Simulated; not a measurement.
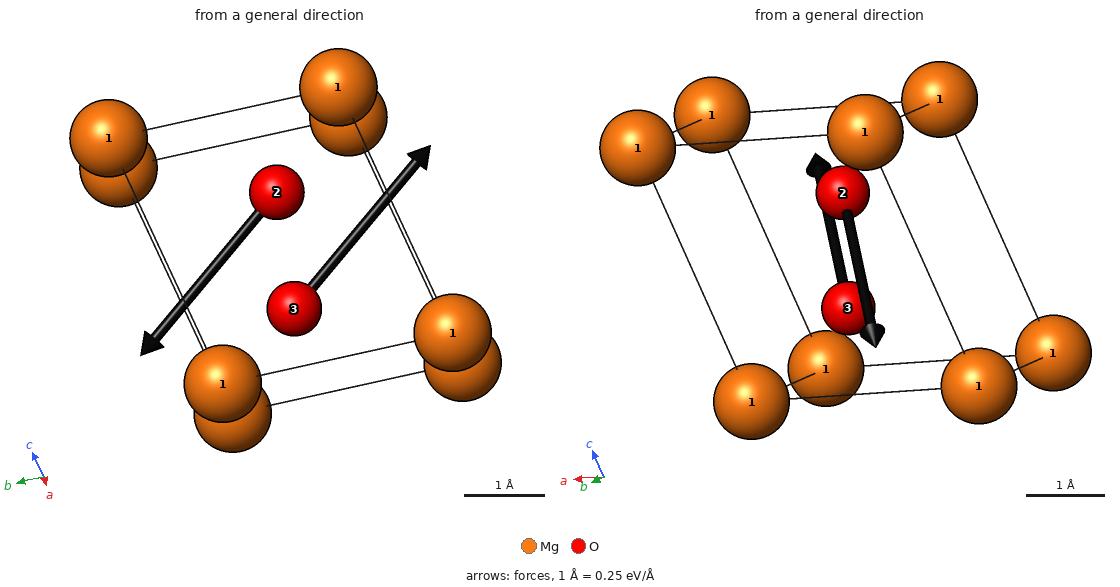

Spheres-only representation of a periodic structure, projected from two general directions. The outline marks the cell (the run's own, in a reduced setting). The arrows are the computed forces on the atoms.

System: MgO$_{2}$. Theory: DFT PBEsol, scalar-relativistic, plane waves, PAW. Numerical settings: a cutoff energy of 420 eV, k-points about 0.20 Å⁻¹ apart, Methfessel-Paxton smearing of 0.2 eV, no spin polarisation.

Is the structure at rest?

Answer. No. The atoms still feel forces of up to about 0.59 eV/Å, far above a usual threshold of 0.01 to 0.03 eV/Å.

Which atom is pushed hardest?

Answer. O2 and O3, about 0.59 eV/Å.

Provenance: a structure listed in the Materials Project. The cell was then strained or its atoms displaced on purpose. A calculation with the program used it as input.

Timing: the PBEsol single point behind this (3 atoms in its input) took 3.6 s of wall time on one thread of AMD EPYC 9R45 (Zen 5), with a peak memory of 0.51 GiB. The host was shared with other jobs. The program was a development build.
